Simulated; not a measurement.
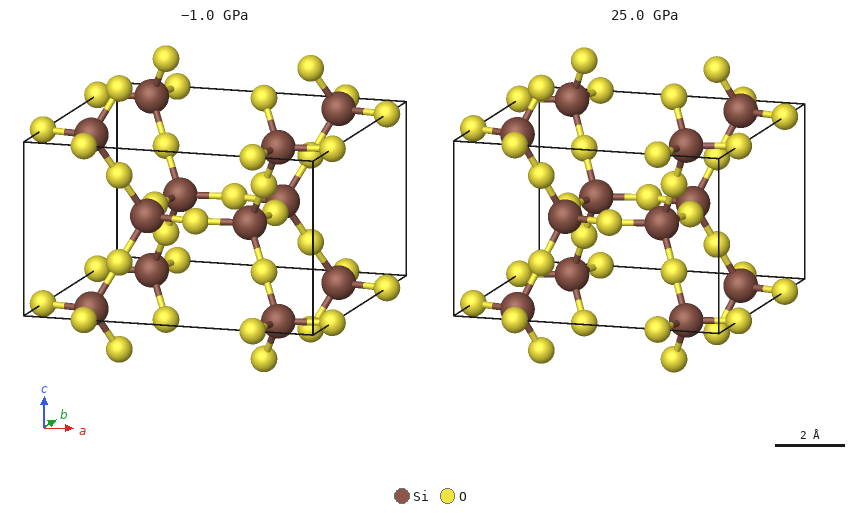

Crystalline SiO2 (set up in I4/mmm), relaxed (cell and atoms) at several target pressures. The picture shows the first and the last member. The picture is a ball-and-stick view of the conventional cell (2 times the calculation's cell), seen slightly off an axis. Lengths and directions refer to the drawn axes.

Computed with an electronic-structure code: DFT LDA, scalar-relativistic, plane waves, PAW. Settings: plane-wave cutoff 420 eV; k-point mesh 6 × 6 × 6; occupations gaussian; smearing width 0.02 eV; no spin polarisation; cell and atoms relaxed; force threshold 0.008 eV/Å.

```json
{"pressure (GPa)": "−1.0", "volume (Å³/atom)": "17.379", "a (Å)": "8.937", "c (Å)": "5.223", "band gap (eV)": "5.33"}
{"pressure (GPa)": "0.0", "volume (Å³/atom)": "17.252", "a (Å)": "8.911", "c (Å)": "5.215", "band gap (eV)": "5.35"}
{"pressure (GPa)": "1.0", "volume (Å³/atom)": "?", "a (Å)": "?", "c (Å)": "?", "band gap (eV)": "?"}
{"pressure (GPa)": "4.0", "volume (Å³/atom)": "16.774", "a (Å)": "8.806", "c (Å)": "5.191", "band gap (eV)": "5.37"}
{"pressure (GPa)": "12.0", "volume (Å³/atom)": "15.930", "a (Å)": "8.596", "c (Å)": "5.173", "band gap (eV)": "5.31"}
{"pressure (GPa)": "25.0", "volume (Å³/atom)": "14.695", "a (Å)": "8.195", "c (Å)": "5.252", "band gap (eV)": "4.94"}
```

Question: Estimate the missing row from the others, and compare with the calculation.

Answer: Murnaghan's form V = V₀(1 + B′P/B₀)^(−1/B′), with V₀ = 17.252 Å³ from the row at zero pressure, fits the other rows with B₀ = 144 GPa and B′ = 1.02 (largest miss 0.012 Å³). At 1.0 GPa it gives 17.252 × (1 + 1.02 × 1.0/144)^(−1/1.02) = 17.133 Å³ per atom. The calculation gives 17.128 Å³/atom (a = 8.885 Å, c = 5.207 Å). The estimate is 0.005 Å³/atom too high. For the gap a parabola through the rows −1.0, 0.0, 4.0 gives 5.36 eV, and the calculation 5.36 eV (semilocal gaps, lower than measured ones as a rule). From the first member to the last: O–Si 1.600 → 1.531 Å.

The whole series:

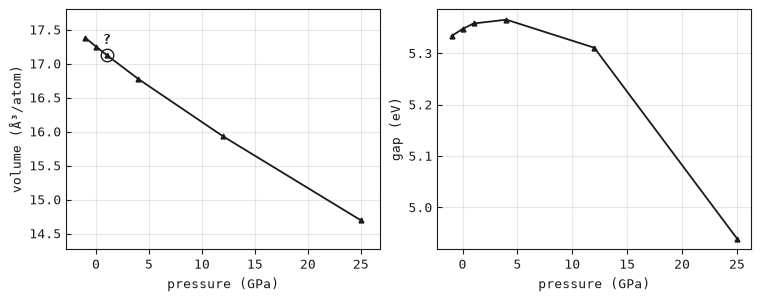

Each member starts from this one structure; whether another phase lies lower wasn't checked.

Run times: 6 of the runs behind this (inputs of 12 atoms) took 25 to 63 s of wall time each (median 35 s), on 2 threads of Arm Neoverse V2 or Intel Xeon Platinum 8488C (Sapphire Rapids). Of these: LDA cell relaxation, 63 s. Launch command: `dft run input.yaml --threads 2 --pin off --max-ram 5120MiB --backend cpu --events-out ev --progress --plain --runs-dir out`. The hosts were shared, so the times are rough. The program was a development build.
